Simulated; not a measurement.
Input of the run:

```
crystal:
  lattice:
    - [3.8401304226, 0.0, 0.0]
    - [-1.9200652113, 3.3256504998, 0.0]
    - [0.0, 0.0, 5.04666155]
  atoms:
    - { symbol: H, position: [0.3333333333, 0.6666666667, 0.17649588] }
    - { symbol: H, position: [0.6666666667, 0.3333333333, 0.67649588] }
    - { symbol: H, position: [0.6666666667, 0.3333333333, 0.82350412] }
    - { symbol: H, position: [0.3333333333, 0.6666666667, 0.32350412] }
kpoints:
  mp_grid: { grid: [9, 9, 6] }
  band_path:
    path:
      - [0.0, 0.0, 0.0]
      - [0.5, 0.0, 0.0]
      - [0.3333333333, 0.3333333333, 0.0]
      - [0.0, 0.0, 0.0]
      - [0.0, 0.0, 0.5]
      - [0.5, 0.0, 0.5]
      - [0.3333333333, 0.3333333333, 0.5]
      - [0.0, 0.0, 0.5]
      - [0.5, 0.0, 0.5]
    npoints: 8
scf:
  occupations: { method: fermi_dirac, width: 0.02 }
hamiltonian:
  xc: pbe
  pseudopotentials: { kind: paw }
output:
  forces: true
  stress: true
  eigenvalues: true
  efg: { contact_densities: true }
  populations: true
  bader: true
  dos: { projected: true, de: 0.2, e_range: [-14, 8] }
```

What does the calculation give for the electronic structure? The path is Γ–M–K–Γ–A–L–H–A–L.

The bands leave a gap. The gap along this path is 9.40 eV and direct: both edges lie at Γ. The top valence level at Γ is a single band, not degenerate (spin aside). The top valence band spans 0.8 eV and the lowest conduction band 1.4 eV. The direct gaps are 9.40 eV at Γ, 10.32 eV at L and 10.75 eV at H.

The atoms aren't at rest in this cell (largest force 0.3 eV/Å), so the relaxed material can differ.

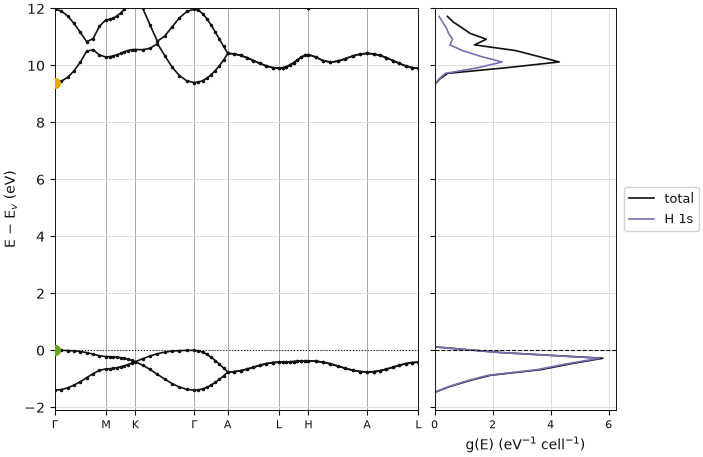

Band structure and density of states. Energies are counted from the top of the valence band. The path runs straight from each named point to the next. The partial curves are projected on Löwdin-orthogonalised atomic shells; they sum to less than the total at higher energies, where shells without a projector contribute.

The run behind this (4 atoms in its input) took 23 s of wall time on one thread (processor not recorded). The program was a development build.
